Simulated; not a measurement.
A series of calculations on CsH

**1. Vibrations**

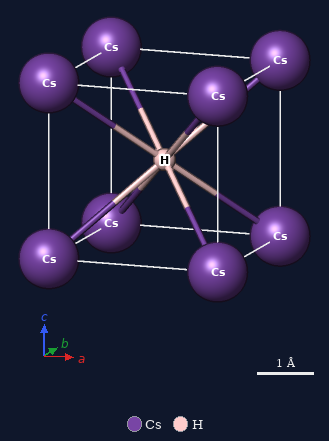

Lattice vibrations of crystalline CsH relaxed at 21 GPa, space group Pm-3m (No. 221), at the zone centre. Style: ball-and-stick. Shown: the cell of the calculation, slightly off an axis.

The calculation used DFT PBE, scalar-relativistic, plane waves, PAW. Set-up: plane-wave cutoff 420 eV; k-point mesh 6 × 6 × 6; occupations fixed; target pressure 21 GPa; no spin polarisation.

Frequencies are those without the non-analytic (LO–TO) term.

Q: Which optical modes does it have, at what frequencies, and is it stable there?

A: The calculation's cell holds 2 atoms, so there are 3 optical modes, in 1 level. The optical modes span T₁u. No level is unstable.

```
level  symmetry  frequency (cm⁻¹)         activity
    1       T₁u               755  infrared-active
```

The displacement patterns (one member of each degenerate set):

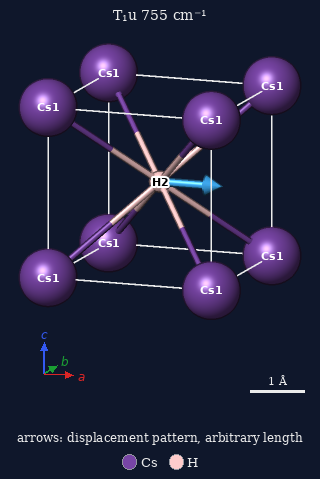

**2. Vibrations**

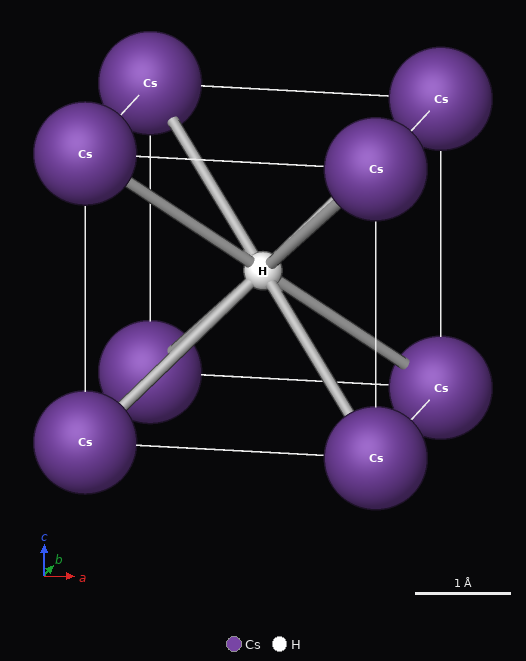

Lattice vibrations of solid CsH relaxed at 31 GPa, space group Pm-3m (No. 221), at the zone centre. Style: ball-and-stick. Shown: the cell of the calculation, slightly off an axis.

Level of theory: DFT PBE, scalar-relativistic, plane waves, PAW. (plane-wave cutoff 420 eV; k-point mesh 6 × 6 × 6; occupations fixed; target pressure 31 GPa; no spin polarisation)

Frequencies are those without the non-analytic (LO–TO) term.

Question: Give the spectrum at this point.

Answer: The calculation's cell holds 2 atoms, so there are 3 optical modes, in 1 level. The optical modes span T₁u. No level is unstable.

```json
{"level": "1", "symmetry": "T₁u", "frequency (cm⁻¹)": "845", "activity": "infrared-active"}
```

The modes drawn as arrows (one member of each degenerate set):

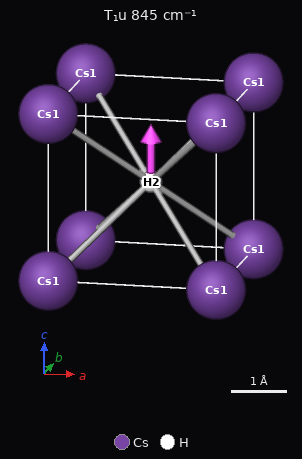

**3. One mode**

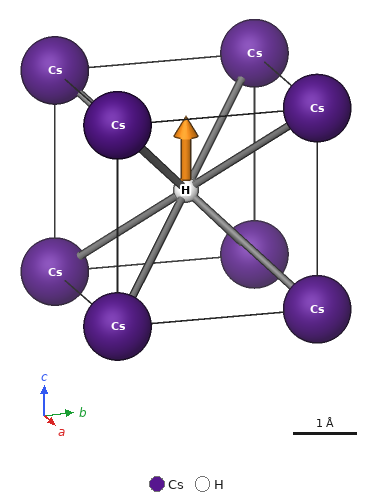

One vibrational mode of a crystal of CsH relaxed at 13 GPa at the zone centre. Displacements are drawn as orange arrows; their common scale and sign are arbitrary. The picture is a ball-and-stick view of the cell of the calculation, seen slightly off an axis.

The calculation used DFT PBE, scalar-relativistic, plane waves, PAW. Set-up: plane-wave cutoff 420 eV; k-point mesh 6 × 6 × 6; occupations fixed; target pressure 13 GPa; no spin polarisation.

Frequencies are those without the non-analytic (LO–TO) term.

What mode is this, and where does it lie in the spectrum?

Answer. This is the T₁u mode (triply degenerate; one member of the set is drawn) at 655 cm⁻¹, the only optical level, infrared-active by symmetry. The Cs atoms hardly move; the H sublattice moves as a whole against them, along c; the kinetic energy is shared as H 99 %, Cs 1 %. Its infrared intensity is 99 (D/Å)²/amu for the set. The value is the transverse one; the longitudinal partner lies at 905 cm⁻¹.

**4. One mode**

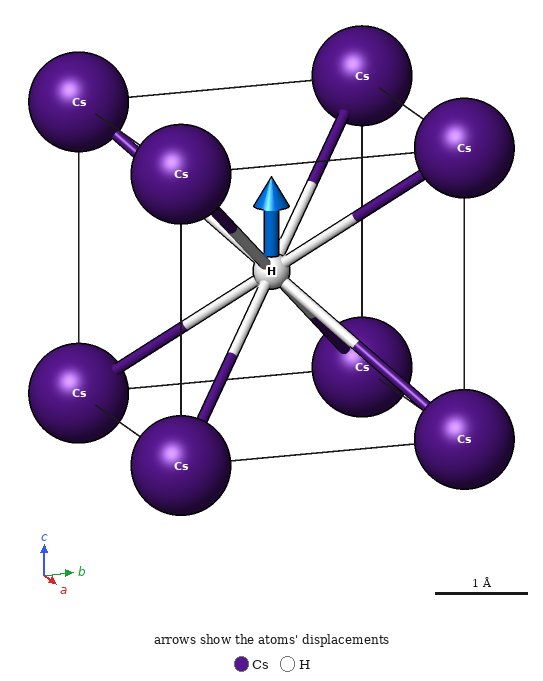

One vibrational mode of crystalline CsH relaxed at 14 GPa at the zone centre. The blue arrows are the displacements of the atoms (eigenvector over the root of the mass), of arbitrary overall length and sign. The picture is a ball-and-stick view of the cell of the calculation, seen slightly off an axis.

These are results of DFT PBEsol, scalar-relativistic, plane waves, PAW, not measurements.

Input file:
```yaml
crystal:
  lattice:
    - [3.2814842635, 0.0, 0.0]
    - [0.0, 3.2814842635, 0.0]
    - [0.0, 0.0, 3.2814842635]
  atoms:
    - { symbol: Cs, position: [0.0, 0.0, 0.0] }
    - { symbol: H, position: [0.5, 0.5, 0.5] }
basis:
  ecutwfc: 420
kpoints:
  mp_grid: { grid: [8, 8, 8] }
hamiltonian:
  xc: pbesol
scf:
  occupations: { method: fixed }
output:
  eigenvalues: true
phonons:
  method: dfpt
  dielectric: true
  rigid_motions: translations
  eigenvectors: true
```

Frequencies are those without the non-analytic (LO–TO) term.

Q: Describe the mode and give its frequency.

A: This is the T₁u mode (triply degenerate; one member of the set is drawn) at 708 cm⁻¹, the only optical level, infrared-active by symmetry. The Cs atoms hardly move; the H sublattice moves as a whole against them, along c; the kinetic energy is shared as H 99 %, Cs 1 %. Its infrared intensity is 98 (D/Å)²/amu for the set. The value is the transverse one; the longitudinal partner lies at 936 cm⁻¹.

**5. Softest mode**

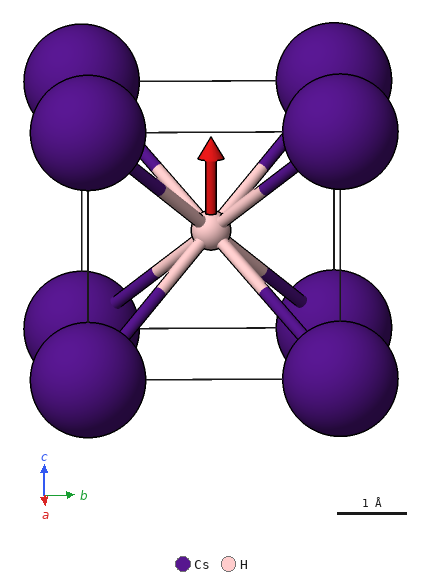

The lowest optical mode of crystalline CsH relaxed at 2 GPa, space group Pm-3m (No. 221), at the zone centre. The red arrows give the relative displacements of the atoms. Style: ball-and-stick. Shown: the cell of the calculation, from a free direction.

Method: DFT PBE, scalar-relativistic, plane waves, PAW.

Input file:
```yaml
crystal:
  lattice:
    - [3.6942409072, 0.0, 0.0]
    - [0.0, 3.6942409072, 0.0]
    - [0.0, 0.0, 3.6942409072]
  atoms:
    - { symbol: Cs, position: [0.0, 0.0, 0.0] }
    - { symbol: H, position: [0.5, 0.5, 0.5] }
basis:
  ecutwfc: 420
kpoints:
  mp_grid: { grid: [6, 6, 6] }
hamiltonian:
  xc: pbe
scf:
  occupations: { method: fixed }
output:
  eigenvalues: true
phonons:
  method: dfpt
  dielectric: true
  rigid_motions: translations
  eigenvectors: true
```

Frequencies are those without the non-analytic (LO–TO) term.

### Is the structure stable against all modes at this point?

Yes: this softest mode has a real frequency, and so have all others here. That speaks for this wave vector alone: the rest of the zone isn't judged here. This is the T₁u mode (triply degenerate; one member of the set is drawn) at 397 cm⁻¹, the only optical level, infrared-active by symmetry. The Cs atoms hardly move; the H sublattice moves as a whole against them, along c; the kinetic energy is shared as H 99 %, Cs 1 %. Its infrared intensity is 95 (D/Å)²/amu for the set. The value is the transverse one; the longitudinal partner lies at 712 cm⁻¹.

**6. Softest mode**

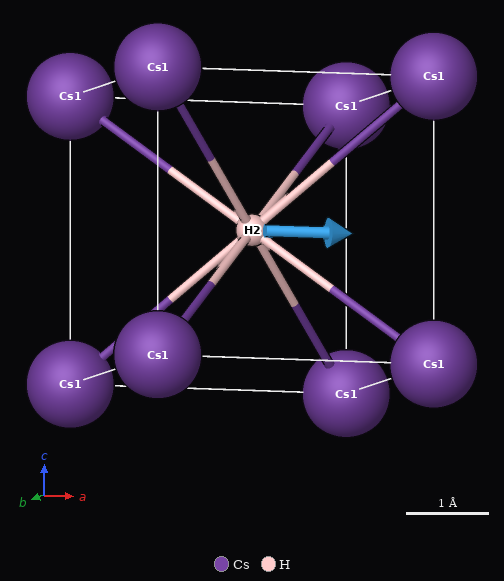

The lowest optical mode of crystalline CsH relaxed at 5 GPa, space group Pm-3m (No. 221), at the zone centre. Displacements are drawn as blue arrows; their common scale and sign are arbitrary. The picture is a ball-and-stick view of the cell of the calculation, seen from a free direction.

Computed with DFT PBE, scalar-relativistic, plane waves, PAW. (plane-wave cutoff 420 eV; k-point mesh 6 × 6 × 6; occupations fixed; target pressure 5 GPa; no spin polarisation)

Frequencies are those without the non-analytic (LO–TO) term.

### Is the structure stable against all modes at this point?

Yes: this softest mode has a real frequency, and so have all others here. That speaks for this wave vector alone: the rest of the zone isn't judged here. This is the T₁u mode (triply degenerate; one member of the set is drawn) at 499 cm⁻¹, the only optical level, infrared-active by symmetry. The Cs atoms hardly move; the H sublattice moves as a whole against them, along a; the kinetic energy is shared as H 99 %, Cs 1 %. Its infrared intensity is 96 (D/Å)²/amu for the set. The value is the transverse one; the longitudinal partner lies at 784 cm⁻¹.

Wall times: PBE phonon run (5 runs), 11 to 15 s each; PBEsol phonon run, 17 s. They ran on one thread (processor not recorded). This isn't a like-for-like benchmark. The program was a development build.
